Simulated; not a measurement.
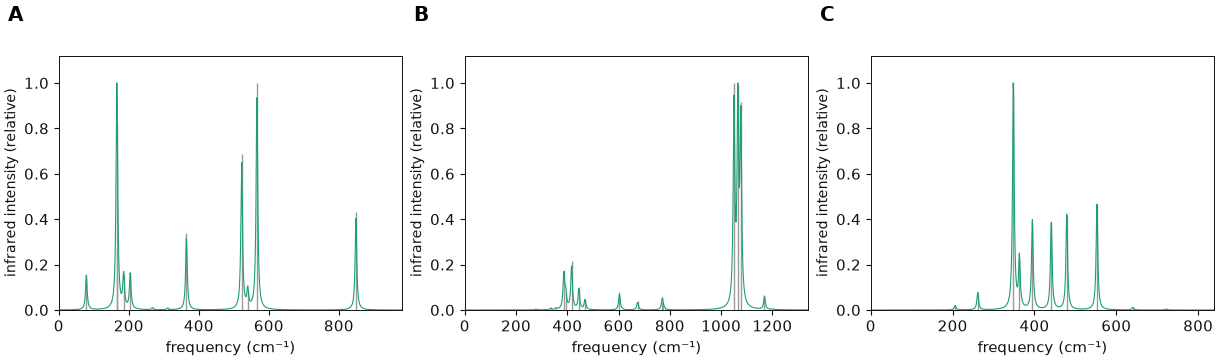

Each panel shows the infrared spectrum of the zone-centre phonons for one of these solids: SiO₂, Ima2 (No. 46), 18.1 Å³/atom; Ta₂O₅, Pmmn (No. 59), 13.8 Å³/atom; ZrO₂, Pnma (No. 62), 12.9 Å³/atom.

How it was computed, with an electronic-structure code: perturbation theory at the zone centre of a relaxed insulator, optical modes (intensities summed over a level), dielectric tensors and Born charges, a negative frequency is imaginary, spin-unpolarised plane waves. Level: PBEsol.

### Match the panels to the solids.

A is Ta₂O₅ (strongest line at 566.0, highest clear line at 848.8 cm⁻¹); B is SiO₂ (strongest line at 1050.2, highest clear line at 1169.0 cm⁻¹); C is ZrO₂ (strongest line at 348.4, highest clear line at 552.6 cm⁻¹).

For SiO₂, limits of the calculation: empty bands loosely converged; reference bands not vouched for.

For Ta₂O₅, limits of the calculation: empty bands loosely converged; response not fully shown to be converged on the k mesh; reference bands not vouched for.

For ZrO₂, limits of the calculation: empty bands loosely converged; reference bands not vouched for.

Run times: 3 timed runs behind this (PBEsol phonon) took 36 to 68 s of wall time each, on one NVIDIA H100 GPU, with 2 threads of AMD EPYC 7R13 (Zen 3). The hosts were shared, so the times are rough. The program was a development build.
